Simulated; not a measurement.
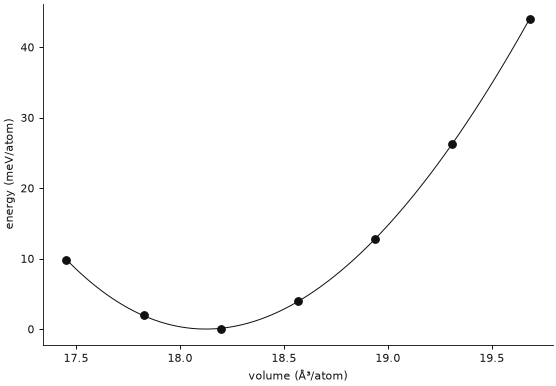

The picture above shows the energy against volume.

Method: plane-wave DFT, no spin polarisation; energies at scaled volumes of the given cell, shape and fractions fixed, counted from the fit's minimum, third-order Birch-Murnaghan fit. Level: HSE06.

### For which of these solids was it computed?
A. Ti, Fm-3m (No. 225)
B. YN, F-43m (No. 216)
C. As, R-3m (No. 166)

B, YN: energy from 0.07 meV/atom to 43.97 meV/atom, V0 18.12 Å³/atom, B0 120 GPa. The others give: As, energy from 0.51 meV/atom to 29.34 meV/atom, V0 21.75 Å³/atom, B0 78.6 GPa; Ti, energy from 0.30 meV/atom to 62.41 meV/atom, V0 17.28 Å³/atom, B0 123 GPa.

For As, limits of the calculation: the atomic fractions, and in a volume scan the shape, are frozen while scaling, which makes layered, chain and framework solids too stiff.

For Ti, limits of the calculation: coarse k mesh.

Run times: 3 timed runs behind this (HSE06 equation of state) took 65 s to 3.8 min of wall time each, on 2 threads of AMD EPYC 7R13 (Zen 3). The hosts were shared, and the program was a development build.
